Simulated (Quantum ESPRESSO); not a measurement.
**Run report: HfO2, band-structure run (part 2 of 3)**

The same run, continued: HfO2 (Pca2₁, 12 atoms in the cell); Kohn-Sham DFT of a periodic cell, BP86, PseudoDojo 0.4.1 SR PBE standard, no spin polarisation (Quantum ESPRESSO 7.5); cutoff 1142.88 eV, 5×6×5 k-mesh, fermi-dirac of 0.05 eV. The structure derives from a Materials Project entry.

Geometry of the input (Å; fractional positions):
```
5.2195  0.0000  0.0000
0.0000  5.0048  0.0000
0.0000  0.0000  5.0327
Hf 0.9670  0.7325  0.7414
Hf 0.5330  0.7325  0.2414
Hf 0.4670  0.2675  0.7414
Hf 0.0330  0.2675  0.2414
O  0.6321  0.9286  0.8793
O  0.8679  0.9286  0.3793
O  0.2339  0.5399  0.4923
O  0.2661  0.5399  0.9923
O  0.7661  0.4601  0.9923
O  0.7339  0.4601  0.4923
O  0.1321  0.0714  0.8793
O  0.3679  0.0714  0.3793
```

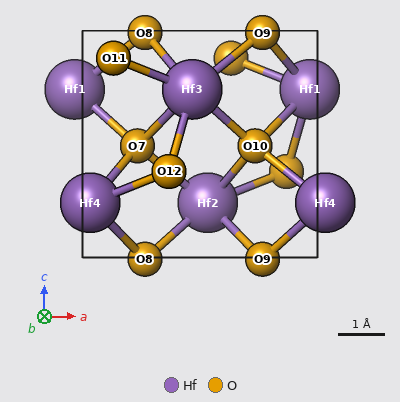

Figure 1. The input geometry (ball-and-stick view of the cell of the calculation, along the b axis; atoms are numbered from 1 in the order of the input).

### Log, continued
```
   -48.8604 -48.8546 -48.8523 -48.8509 -17.8432 -17.8348 -17.7660 -17.7520
   -17.7096 -17.6474 -17.5766 -17.5358 -17.4934 -17.4912 -17.4726 -17.4451
    -5.7959  -5.3837  -5.0852  -5.0107  -4.7731  -4.6976  -4.3790  -4.3627
     6.3483   6.7567   7.0041   7.1565   7.3639   7.3967   7.5849   7.8975
     8.0792   8.5700   8.7181   8.9955   9.0402   9.3400   9.4445   9.7952
     9.8890  10.1763  10.3418  10.3792  10.5429  10.7169  11.2137  11.2314
    16.0643  16.2407  16.6242  16.6958  17.3973  17.7377  17.8901  17.9996
    18.2926  18.4559  19.1007  19.2032  19.7438  19.8600

          k = 0.0000-0.5214 0.0000 ( 11500 PWs)   bands (ev):

   -48.8648 -48.8559 -48.8492 -48.8482 -17.8386 -17.8069 -17.7323 -17.7109
   -17.6693 -17.6521 -17.5976 -17.5688 -17.5275 -17.5147 -17.4799 -17.4681
    -6.0204  -5.1347  -5.1096  -4.9351  -4.9036  -4.5321  -4.4195  -4.3917
     6.1645   6.2749   6.9385   7.0596   7.0698   7.2666   7.5266   7.6736
     8.2338   8.5154   8.8558   8.9730   9.0594   9.3045   9.8594   9.9233
    10.0472  10.2653  10.4690  10.6718  10.7066  11.1025  11.3300  11.3928
    16.0796  16.4562  16.5354  17.1635  17.1720  17.8611  17.9700  18.1678
    18.5611  18.8148  18.9746  18.9752  19.7108  19.8268

          k = 0.0000-0.5214 0.2074 ( 11534 PWs)   bands (ev):

   -48.8633 -48.8553 -48.8498 -48.8498 -17.8495 -17.7880 -17.7583 -17.7448
   -17.6905 -17.6585 -17.5679 -17.5571 -17.5112 -17.4900 -17.4852 -17.4675
    -5.9259  -5.1168  -5.0592  -5.0534  -4.9280  -4.5880  -4.4151  -4.3821
     6.2823   6.4194   7.0090   7.0835   7.1131   7.3349   7.5254   7.8014
     8.3599   8.4029   8.8816   8.9382   9.0002   9.4090   9.7913   9.8794
    10.0702  10.2092  10.2225  10.4744  10.7015  10.8599  11.2638  11.3452
    16.2871  16.2972  16.4339  16.9560  17.0215  17.9412  18.0004  18.1440
    18.2979  18.7487  18.9175  19.0545  19.8806  20.0609

          k = 0.0000-0.5214 0.4148 ( 11574 PWs)   bands (ev):

   -48.8591 -48.8540 -48.8536 -48.8515 -17.8504 -17.8147 -17.7792 -17.7768
   -17.6892 -17.6166 -17.6124 -17.5559 -17.4917 -17.4658 -17.4639 -17.4550
    -5.6740  -5.3481  -5.0621  -4.9898  -4.9110  -4.7334  -4.4011  -4.3838
     6.4709   6.8150   6.9332   7.2409   7.3589   7.4506   7.4706   8.0266
     8.0881   8.4816   8.6119   8.9509   9.1770   9.5821   9.7005   9.8803
     9.8867  10.0979  10.1297  10.1358  10.5059  10.5705  11.1530  11.2026
    16.0733  16.2255  16.4370  16.6463  17.2874  17.8794  17.9367  18.0344
    18.2008  18.4267  18.9489  19.1212  19.8213  19.9935

          k = 0.2000 0.0000 0.0000 ( 11507 PWs)   bands (ev):

   -48.8691 -48.8534 -48.8480 -48.8477 -17.9122 -17.8887 -17.8734 -17.6640
   -17.6288 -17.5733 -17.5663 -17.5493 -17.5325 -17.4616 -17.4460 -17.4326
    -6.5121  -5.2669  -4.9951  -4.9893  -4.5780  -4.4983  -4.3162  -4.2794
     6.0658   6.1174   6.4376   6.6940   7.1099   7.2221   7.8809   8.1317
     8.2379   8.7054   8.9857   9.1838   9.2586   9.3796   9.5766   9.7319
     9.9059  10.3667  10.5265  10.6740  10.8671  11.0570  11.2497  11.3208
    16.5768  16.7662  16.9657  17.2569  17.4026  17.4647  17.6044  17.8905
    18.1494  18.4251  18.7580  18.9901  19.0182  19.8507

          k = 0.2000 0.0000 0.2074 ( 11546 PWs)   bands (ev):

   -48.8671 -48.8529 -48.8497 -48.8485 -17.8853 -17.8627 -17.8562 -17.7035
   -17.6152 -17.5881 -17.5656 -17.5615 -17.5205 -17.4946 -17.4572 -17.4304
    -6.3539  -5.2500  -5.0574  -5.0111  -4.5817  -4.5511  -4.3522  -4.2915
     6.2149   6.3794   6.4291   6.9083   7.1508   7.3751   7.8567   7.9879
     8.2344   8.3600   8.8684   9.1531   9.1963   9.4253   9.6607   9.7301
    10.0523  10.2183  10.2433  10.5841  10.7166  11.0949  11.1907  11.2484
    16.4250  16.8002  16.9025  17.2912  17.3929  17.4614  17.6473  17.7625
    18.5508  18.6127  18.8706  19.0343  19.1139  19.8267

          k = 0.2000 0.0000 0.4148 ( 11527 PWs)   bands (ev):

   -48.8617 -48.8551 -48.8515 -48.8499 -17.8287 -17.8119 -17.7856 -17.7715
   -17.6597 -17.6376 -17.5825 -17.5567 -17.5034 -17.4875 -17.4819 -17.4537
    -5.9344  -5.4126  -5.1889  -5.0917  -4.5772  -4.4577  -4.4572  -4.3501
     6.4417   6.6765   6.9915   7.1228   7.2899   7.3649   7.7894   7.8031
     8.0890   8.3881   8.7186   8.7333   8.9929   9.3922   9.6561   9.6946
     9.7622  10.0044  10.0581  10.3632  10.9760  11.0998  11.1495  11.1513
    16.2669  16.4823  16.9090  17.0734  17.5590  17.6638  17.6961  17.8302
    18.8151  18.8252  18.9283  19.0930  19.6625  19.8953

          k = 0.2000 0.1738 0.0000 ( 11530 PWs)   bands (ev):

   -48.8681 -48.8537 -48.8486 -48.8479 -17.8999 -17.8702 -17.8567 -17.6623
   -17.6439 -17.5770 -17.5655 -17.5515 -17.5376 -17.4974 -17.4434 -17.4330
    -6.4095  -5.2643  -4.9755  -4.9673  -4.6373  -4.4990  -4.3911  -4.2979
     6.0868   6.3160   6.4266   6.6889   7.0742   7.4400   7.8754   8.1197
     8.2022   8.4749   8.9095   9.0545   9.2024   9.4920   9.6848   9.7066
     9.9965  10.2930  10.4878  10.7151  10.8860  10.9379  11.1919  11.3161
    16.5565  16.6729  16.9141  16.9825  17.3216  17.6137  17.7118  17.9660
    18.1781  18.4914  18.7541  19.0365  19.3120  19.8379

          k = 0.2000 0.1738 0.2074 ( 11542 PWs)   bands (ev):

   -48.8662 -48.8532 -48.8498 -48.8491 -17.8875 -17.8537 -17.8443 -17.6940
   -17.6287 -17.5998 -17.5794 -17.5463 -17.5264 -17.5067 -17.4427 -17.4374
    -6.2666  -5.2577  -5.0601  -4.9984  -4.6102  -4.5589  -4.4195  -4.2843
     6.2274   6.4387   6.5757   6.9110   7.1194   7.4739   7.8507   8.0663
     8.1540   8.2978   8.7380   8.9553   9.4128   9.4781   9.6393   9.7768
     9.9694  10.1906  10.3791  10.4986  10.7445  10.8909  11.1621  11.2651
    16.3550  16.7427  16.8688  17.0146  17.3020  17.5325  17.6853  17.9166
    18.3193  18.7544  18.9393  19.0813  19.3417  19.8326

          k = 0.2000 0.1738 0.4148 ( 11532 PWs)   bands (ev):

   -48.8611 -48.8548 -48.8519 -48.8503 -17.8538 -17.8390 -17.7973 -17.7376
   -17.6737 -17.6461 -17.5590 -17.5346 -17.5057 -17.4888 -17.4649 -17.4606
    -5.8880  -5.4222  -5.1825  -5.0954  -4.6117  -4.5529  -4.4077  -4.3166
     6.4553   6.7407   6.9604   7.1775   7.2916   7.4279   7.8205   7.8642
     8.0562   8.3780   8.5875   8.8480   9.0756   9.3835   9.5415   9.6545
     9.8641  10.0625  10.1214  10.3176  10.8624  10.9425  11.1189  11.1538
    16.1883  16.4101  16.8683  16.9378  17.4885  17.5797  17.7707  17.9064
    18.4499  18.6155  19.1311  19.2337  19.7152  19.8629

          k = 0.2000 0.3476 0.0000 ( 11530 PWs)   bands (ev):

   -48.8656 -48.8550 -48.8494 -48.8483 -17.8655 -17.8318 -17.8072 -17.6877
   -17.6609 -17.6179 -17.5726 -17.5583 -17.5402 -17.5027 -17.4709 -17.4418
    -6.1493  -5.2565  -4.9610  -4.9322  -4.8440  -4.5068  -4.4512  -4.3529
     6.1585   6.3621   6.7862   6.9457   7.1321   7.3639   7.7369   8.0173
     8.2060   8.4262   8.6495   8.9246   9.3368   9.4048   9.6110   9.8561
     9.9209  10.1290  10.5081  10.7270  10.7577  11.0194  11.0784  11.3448
    16.2467  16.5274  16.6504  16.9990  17.2589  17.7040  17.8123  18.0256
    18.2594  18.7364  19.0339  19.2686  19.5740  19.8315

          k = 0.2000 0.3476 0.2074 ( 11519 PWs)   bands (ev):

   -48.8639 -48.8544 -48.8500 -48.8499 -17.8780 -17.8384 -17.8202 -17.6963
   -17.6668 -17.6321 -17.5640 -17.5332 -17.5221 -17.5040 -17.4564 -17.4478
    -6.0461  -5.2617  -5.0827  -5.0385  -4.7369  -4.5364  -4.4520  -4.3139
     6.2722   6.5305   6.8861   7.0568   7.1759   7.3977   7.7784   7.9705
     8.1621   8.3707   8.5387   8.9828   9.3263   9.4907   9.6000   9.8658
     9.9773  10.0930  10.3412  10.4714  10.6648  10.8050  11.0678  11.2908
    16.1645  16.5350  16.6125  16.9361  17.1450  17.6603  17.7444  18.0345
    18.3165  18.7105  18.9556  19.3904  19.6254  19.9260

          k = 0.2000 0.3476 0.4148 ( 11547 PWs)   bands (ev):

   -48.8596 -48.8542 -48.8530 -48.8513 -17.8769 -17.8587 -17.8299 -17.7795
   -17.6483 -17.6024 -17.5511 -17.5172 -17.4950 -17.4811 -17.4721 -17.4499
    -5.7691  -5.4139  -5.2177  -5.1596  -4.6427  -4.5867  -4.3871  -4.3144
     6.5170   6.8917   6.9774   7.1816   7.3158   7.4877   7.6813   7.9431
     8.1417   8.4100   8.6687   8.9283   9.1705   9.3558   9.5653   9.6217
     9.8430  10.0204  10.1530  10.3485  10.5790  10.7421  11.0344  11.1337
    16.0447  16.2790  16.5771  16.7469  17.3885  17.6551  17.7822  17.9946
    18.2191  18.4274  19.0505  19.2574  19.8296  19.9030

          k = 0.2000-0.5214 0.0000 ( 11514 PWs)   bands (ev):

   -48.8638 -48.8563 -48.8495 -48.8485 -17.8294 -17.8250 -17.7520 -17.6989
   -17.6870 -17.6783 -17.5670 -17.5594 -17.5312 -17.4927 -17.4886 -17.4575
    -5.9571  -5.2613  -5.0901  -4.9374  -4.8590  -4.4842  -4.4836  -4.3863
     6.2249   6.3845   6.8848   7.1247   7.1979   7.5165   7.6245   7.7277
     8.2218   8.5703   8.7628   8.7736   8.9982   9.1219   9.8148   9.9123
    10.0737  10.0925  10.4770  10.6774  10.7092  10.9772  11.1001  11.3611
    16.1068  16.4273  16.4975  17.0772  17.2103  17.6690  17.9406  18.0510
    18.3815  18.6738  19.1147  19.5745  19.7360  20.0926

          k = 0.2000-0.5214 0.2074 ( 11532 PWs)   bands (ev):

   -48.8623 -48.8557 -48.8502 -48.8500 -17.8640 -17.8428 -17.7777 -17.7515
   -17.6564 -17.6555 -17.5423 -17.5360 -17.5092 -17.4847 -17.4764 -17.4691
    -5.8852  -5.2669  -5.1560  -5.0861  -4.7751  -4.4996  -4.4655  -4.3396
     6.3957   6.4717   7.0170   7.1371   7.1453   7.6161   7.6506   7.8357
     8.1753   8.5050   8.5511   8.8584   9.1274   9.3263   9.7069   9.9747
    10.0784  10.0868  10.2936  10.3519  10.5859  10.8816  11.0276  11.2777
    16.0726  16.3759  16.4898  17.0133  17.0189  17.6189  17.9397  18.0094
    18.4592  18.6421  18.8569  19.4289  19.9704  20.0358

          k = 0.2000-0.5214 0.4148 ( 11562 PWs)   bands (ev):

   -48.8585 -48.8540 -48.8538 -48.8519 -17.8825 -17.8526 -17.8466 -17.8222
   -17.6165 -17.5765 -17.5634 -17.5245 -17.4871 -17.4686 -17.4665 -17.4553
    -5.6819  -5.3881  -5.2680  -5.2345  -4.6484  -4.5526  -4.3940  -4.3306
     6.5849   6.9436   6.9959   7.2065   7.3029   7.4851   7.5972   7.9280
     8.1802   8.6325   8.6518   8.8857   9.2443   9.4510   9.5534   9.7006
     9.7620  10.0077  10.0567  10.2894  10.4443  10.6661  11.0257  11.1250
    15.9975  16.2259  16.3673  16.6617  17.3204  17.7304  17.7672  18.0177
    18.1986  18.4476  18.9198  19.1926  19.8502  19.9608

          k = 0.4000 0.0000 0.0000 ( 11550 PWs)   bands (ev):

   -48.8646 -48.8588 -48.8475 -48.8474 -17.8396 -17.8173 -17.7870 -17.7453
   -17.6849 -17.6240 -17.5705 -17.5503 -17.5012 -17.4990 -17.4716 -17.4615
    -6.0664  -5.5294  -4.9220  -4.9151  -4.6759  -4.5210  -4.4681  -4.3858
     6.3763   6.4410   6.6946   7.2282   7.2942   7.4268   7.4681   7.6365
     7.8252   8.5206   8.7886   9.1268   9.1950   9.4274   9.4739   9.7815
     9.9344  10.0628  10.6304  10.7943  10.7949  10.9256  11.0787  11.1458
    16.7153  16.7854  17.1432  17.2307  17.2309  17.4381  17.5945  17.7573
    18.4991  18.5869  18.9128  19.0438  19.2913  20.0631

          k = 0.4000 0.0000 0.2074 ( 11543 PWs)   bands (ev):

   -48.8629 -48.8577 -48.8491 -48.8485 -17.8354 -17.7921 -17.7919 -17.7658
   -17.6678 -17.6466 -17.5581 -17.5549 -17.5156 -17.5066 -17.4730 -17.4504
    -5.9537  -5.4787  -4.9993  -4.9945  -4.6381  -4.5553  -4.4751  -4.4013
     6.5918   6.6187   6.8303   7.2071   7.2892   7.4728   7.5564   7.7910
     7.8013   8.4605   8.6013   9.0655   9.0784   9.4246   9.4529   9.7427
    10.0033  10.0145  10.4065  10.5770  10.7670  10.7956  11.0546  11.0694
    16.5854  16.7881  17.0936  17.2177  17.3698  17.4084  17.6250  17.7296
    18.5674  18.6606  18.9708  19.0487  19.4721  20.0206

          k = 0.4000 0.0000 0.4148 ( 11529 PWs)   bands (ev):

   -48.8587 -48.8548 -48.8534 -48.8513 -17.8061 -17.8003 -17.7917 -17.7670
   -17.6711 -17.6251 -17.6140 -17.5708 -17.4980 -17.4896 -17.4771 -17.4576
    -5.6550  -5.3422  -5.2819  -5.1607  -4.5550  -4.5506  -4.5119  -4.4584
     6.9040   7.0550   7.1570   7.2079   7.2483   7.5470   7.7604   7.8493
     8.0305   8.3428   8.3575   8.7588   8.8648   9.1785   9.5348   9.5358
     9.9041  10.0336  10.0927  10.2206  10.7527  10.7894  10.9441  10.9909
    16.5077  16.7460  16.8383  17.0306  17.5822  17.7003  17.7214  17.8553
    18.6765  18.6887  18.8241  18.9243  19.8503  20.0725

          k = 0.4000 0.1738 0.0000 ( 11528 PWs)   bands (ev):

   -48.8639 -48.8585 -48.8480 -48.8478 -17.8409 -17.8212 -17.7808 -17.7314
   -17.6987 -17.6416 -17.5614 -17.5468 -17.5105 -17.4917 -17.4736 -17.4575
    -6.0085  -5.5260  -4.9304  -4.9168  -4.6923  -4.5743  -4.4647  -4.3695
     6.3165   6.5300   6.7848   7.1246   7.2656   7.4104   7.6957   7.7970
     7.9283   8.5051   8.7921   8.9474   9.0738   9.3599   9.4020   9.8092
     9.8993  10.1457  10.5170  10.7966  10.8488  10.9247  11.0393  11.0749
    16.5539  16.6188  17.0232  17.1266  17.2303  17.4156  17.7739  17.8309
    18.3221  18.5798  19.1275  19.2587  19.4019  20.1461

          k = 0.4000 0.1738 0.2074 ( 11525 PWs)   bands (ev):

   -48.8623 -48.8575 -48.8494 -48.8490 -17.8581 -17.8325 -17.7940 -17.7282
   -17.6690 -17.6534 -17.5588 -17.5383 -17.5078 -17.4988 -17.4641 -17.4557
    -5.9157  -5.4913  -5.0535  -5.0163  -4.6243  -4.5505  -4.4899  -4.3515
     6.4980   6.7301   6.9014   7.1390   7.2346   7.5450   7.7047   7.8300
     7.9873   8.3491   8.6204   8.7672   9.2445   9.3904   9.5398   9.7223
     9.8981  10.0745  10.3822  10.5528  10.6850  10.7675  10.9344  11.1516
    16.3942  16.7863  16.9537  17.0355  17.2544  17.3497  17.6920  17.8870
    18.3804  18.7139  19.0306  19.1986  19.6318  20.0391

          k = 0.4000 0.1738 0.4148 ( 11523 PWs)   bands (ev):

   -48.8583 -48.8549 -48.8534 -48.8516 -17.8571 -17.8402 -17.8248 -17.7837
   -17.6340 -17.5978 -17.5744 -17.5344 -17.4956 -17.4890 -17.4721 -17.4600
    -5.6656  -5.3929  -5.3249  -5.2131  -4.5411  -4.5198  -4.4749  -4.3769
     6.8514   7.0882   7.1135   7.1449   7.3944   7.5481   7.7523   7.9499
     8.0218   8.2559   8.4689   8.6861   9.1304   9.2327   9.5419   9.6452
     9.8190   9.8788  10.0633  10.1629  10.6384  10.7452  10.9108  11.0942
    16.3247  16.6085  16.8937  16.9166  17.3951  17.5156  17.7048  17.9062
    18.4242  18.6388  18.9049  19.0723  19.9341  20.0767

          k = 0.4000 0.3476 0.0000 ( 11528 PWs)   bands (ev):

   -48.8622 -48.8581 -48.8492 -48.8487 -17.8429 -17.8285 -17.7569 -17.7235
   -17.7057 -17.6788 -17.5556 -17.5301 -17.5228 -17.5012 -17.4717 -17.4458
    -5.8702  -5.5233  -4.9641  -4.9324  -4.7577  -4.6217  -4.4340  -4.3771
     6.3485   6.6507   6.8103   7.1442   7.2614   7.4712   7.7909   8.0155
     8.2419   8.6091   8.6946   8.8283   8.9139   9.1277   9.2474   9.6320
    10.0580  10.1549  10.3287  10.6489  10.8320  10.8980  11.0259  11.0992
    16.3093  16.4298  16.7272  16.9154  17.1707  17.4093  17.9027  17.9968
    18.2970  18.5887  19.2791  19.4686  19.8429  20.1833

          k = 0.4000 0.3476 0.2074 ( 11521 PWs)   bands (ev):

   -48.8609 -48.8573 -48.8500 -48.8500 -17.8802 -17.8652 -17.8126 -17.7631
   -17.6416 -17.6242 -17.5420 -17.5234 -17.4987 -17.4914 -17.4662 -17.4509
    -5.8213  -5.5182  -5.1395  -5.1039  -4.6163  -4.5331  -4.4237  -4.3307
     6.5119   6.8415   6.9076   7.1488   7.2582   7.5482   7.8303   7.8973
     8.2209   8.3590   8.6262   8.7903   9.1101   9.2624   9.4364   9.7576
    10.0229  10.0772  10.1964  10.4772  10.5895  10.7622  10.8910  11.0850
    16.1734  16.4338  16.7776  16.9805  17.0744  17.2332  17.7161  18.0488
    18.3515  18.6333  19.0570  19.3598  19.9476  20.0953

          k = 0.4000 0.3476 0.4148 ( 11526 PWs)   bands (ev):

   -48.8575 -48.8550 -48.8534 -48.8522 -17.9041 -17.8897 -17.8760 -17.8463
   -17.5675 -17.5454 -17.5222 -17.5057 -17.4908 -17.4802 -17.4651 -17.4599
    -5.6684  -5.4765  -5.4077  -5.3337  -4.4853  -4.4227  -4.3920  -4.3103
     6.8365   7.0751   7.1525   7.2211   7.4073   7.4835   7.6399   7.8409
     8.2296   8.4970   8.6569   8.7652   9.1448   9.2281   9.5191   9.7032
     9.7901   9.9084   9.9889  10.1469  10.5297  10.7158  10.8353  10.9839
    16.0939  16.4067  16.4958  16.7362  17.3095  17.4321  17.5826  17.8732
    18.3062  18.5957  18.8159  19.0827  20.0387  20.2035

          k = 0.4000-0.5214 0.0000 ( 11514 PWs)   bands (ev):
```

Time and hardware: the BP86 band structure behind this (12 atoms in its input) needed 24 min on one thread of Arm Neoverse V2. The host was shared, so the time is rough.
